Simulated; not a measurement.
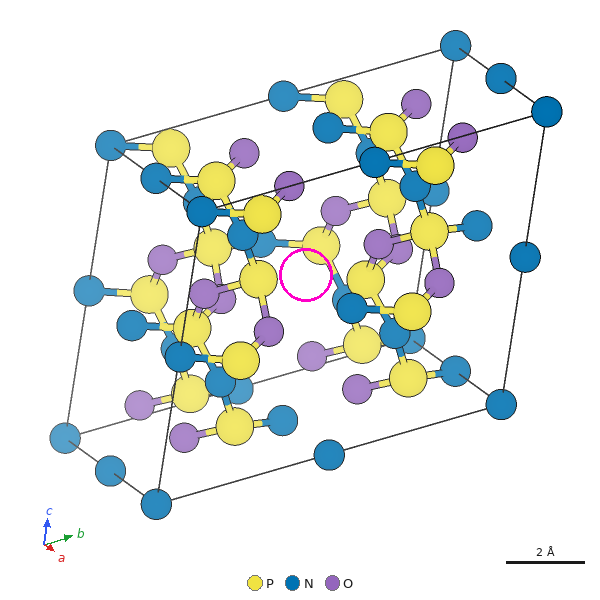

An orthographic ball-and-stick view of the structure, slightly off an axis. The supercell is outlined; an atom on or near a face, edge or corner is repeated at each equivalent position. The host is PNO, in a cell of 48 sites, and the cell is neutral. A ring marks the defect's site.

> Identify the point defect.

A nitrogen vacancy. Around the empty site lie two P at about 1.6 Å.

Electronic-structure method: unnamed code, DFT PBE, scalar-relativistic, plane waves, PAW. Parameters: a basis cut at 420 eV, k-points on a 2×2×2 grid, Gaussian smearing of 0.01 eV, collinear spins.

> Does a spin moment come with the defect?

Yes, a net moment of 1.0 μB per cell in this solution.

The atoms were relaxed in the host's cell with DFT PBE, scalar-relativistic, plane waves, PAW.

The PBE relaxation behind this (47 atoms in its input) took 4 min (wall time) on 4 threads of Arm Neoverse V1, with a peak memory of 2.9 GiB. The machine was shared, so the time is rough. The program was a development build.
